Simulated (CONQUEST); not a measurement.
# HfBe₂: 7 runs along one coordinate

System: HfBe₂ (P6/mmm, 6 atoms in the cell).
Method: Kohn-Sham DFT of a periodic cell, PBE, PseudoDojo NC PBE, no spin polarisation (CONQUEST 1.3).

The 7 runs differ only in the geometry, by an even scaling of the cell at fixed fractional positions. The structure derives from a Materials Project entry.

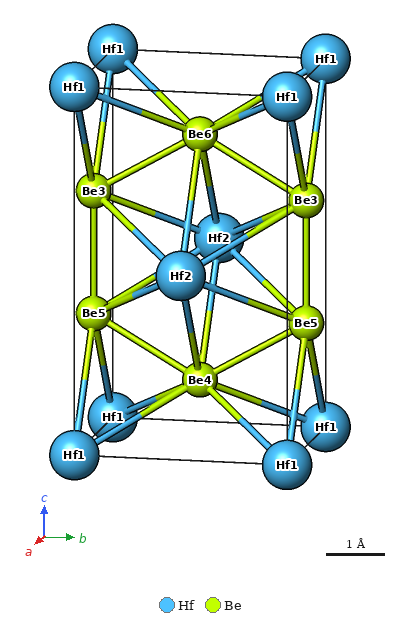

Figure 1. The structure of run 4 (ball-and-stick view of the cell of the calculation, seen slightly off an axis; atoms are numbered from 1 in the order of the input).

**Input of run 4**
```
IO.Title HfBe2
IO.Coordinates coords.dat
IO.FractionalAtomicCoords T
IO.Iprint 2
IO.Iprint_init 1
General.NumberOfSpecies 2
General.PseudopotentialType hamann
AtomMove.TypeOfRun static
AtomMove.FullStress T
Grid.PointsAlongX 32
Grid.PointsAlongY 36
Grid.PointsAlongZ 64
DM.SolutionMethod diagon
Diag.MPMesh T
Diag.GammaCentred T
Diag.MPMeshX 8
Diag.MPMeshY 7
Diag.MPMeshZ 4
Diag.kT 0.00183747
minE.SCTolerance 1e-6
SC.MaxIters 100
IO.AtomChargeOutput T
%block ChemicalSpeciesLabel
1 178.490 Hf
2 9.010 Be
%endblock
```

Command:
```bash
Conquest
```

Lattice vectors (Å) and fractional positions of run 4:
```
   3.169958    0.000000    0.000000
   0.000000    3.779501    0.000000
   0.000000    0.000000    6.546288
Hf  0.000000  0.000000  0.000000
Hf  0.000000  0.500000  0.500000
Be  0.500000  0.000000  0.666667
Be  0.500000  0.500000  0.166667
Be  0.500000  0.000000  0.333333
Be  0.500000  0.500000  0.833333
```

Run 3 has the same physical settings and fractional positions; its lattice vectors (Å) are:
```
   3.148683    0.000000    0.000000
   0.000000    3.754135    0.000000
   0.000000    0.000000    6.502352
```

**Results, with one run withheld**

| run | volume per atom (Å³) | free energy per atom, from the lowest run given (meV) | pressure (GPa) |
| --- | --- | --- | --- |
| 1 | 12.287 | 29.85 | 10.67 |
| 2 | 12.549 | 15.11 | 7.40 |
| 3 | 12.810 | ? | ? |
| 4 | 13.072 | 0.40 | 1.52 |
| 5 | 13.333 | 0.00 | −1.04 |
| 6 | 13.595 | 3.66 | −3.27 |
| 7 | 13.856 | 10.51 | −5.10 |

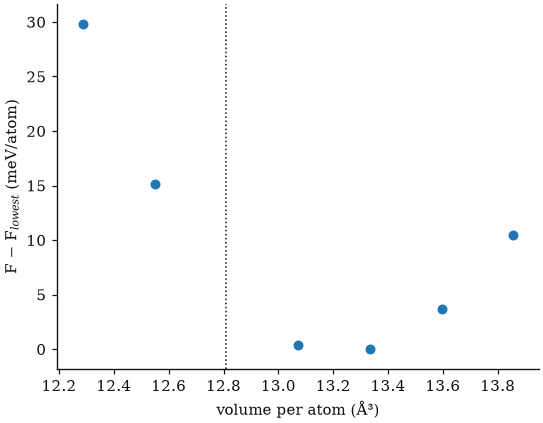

Figure 2. Free energy per atom of the runs given; the dotted line marks run 3.

Estimate the energy of run 3 from the others.

A cubic polynomial in V^(−2/3) (the Birch–Murnaghan form), fitted to the 6 runs given, misses them by at most 0.16 meV per atom. With x = V^(−2/3) − 0.17999 Å⁻², it reads F = 0.30766 + 924.06 x + 3.6922e+05 x² − 3.5465e+05 x³ (meV per atom). At run 3 it gives 5.39 meV per atom, and the run itself gives 5.42. The slope of the fit gives a pressure −dF/dV of 4.39 GPa there, and the run prints 4.58 GPa. The two needn't agree exactly: the fit is approximate, and the printed stress carries an error of its own. The fit has its minimum at 13.233 Å³ per atom, where V d²F/dV² gives 127 GPa. Cell shape and fractional positions are held, so this is the stiffness under even scaling; the relaxed bulk modulus wasn't computed.

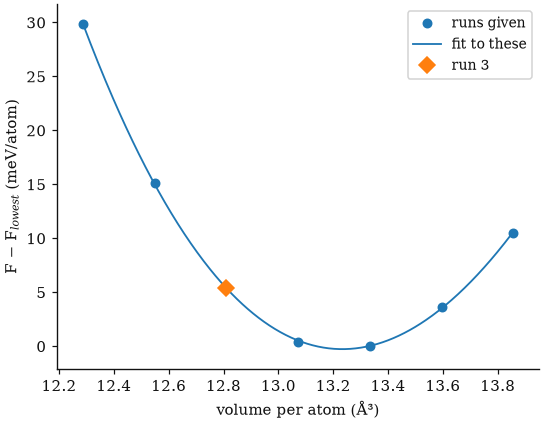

Figure 3. The fit and the withheld run.

**Some lines of the output (run 3)**
```
[...]
          DFT Total Energy                 :      -168.631665138196240 Ha
          Free Energy (E-TS)               :      -168.637188870269853 Ha
          DFT Total Energy                 :      -168.636015016596218 Ha
          Free Energy (E-TS)               :      -168.636984515184452 Ha
          DFT Total Energy                 :      -168.636079709441560 Ha
          Free Energy (E-TS)               :      -168.636965861250786 Ha
          DFT Total Energy                 :      -168.636108458152876 Ha
          Free Energy (E-TS)               :      -168.636964022998768 Ha
          DFT Total Energy                 :      -168.636107533048715 Ha
          Free Energy (E-TS)               :      -168.636963738054277 Ha
          DFT Total Energy                 :      -168.636107337300757 Ha
      | Free Energy as E-TS      =      -168.636963738054277 Ha
      |* DFT total energy        =      -168.636107337300757 Ha
    force: Average pressure:      4.58000112 GPa
```

Notes: Spin–orbit coupling is left out, which matters for Hf. With a small basis of atomic orbitals these values can differ much from converged plane-wave results.

Time and hardware: 7 timed runs behind this (PBE equation of state) took 52 to 62 s of wall time each (median 54 s), on one thread of AMD EPYC 9R45 (Zen 5). The hosts were shared with other jobs.
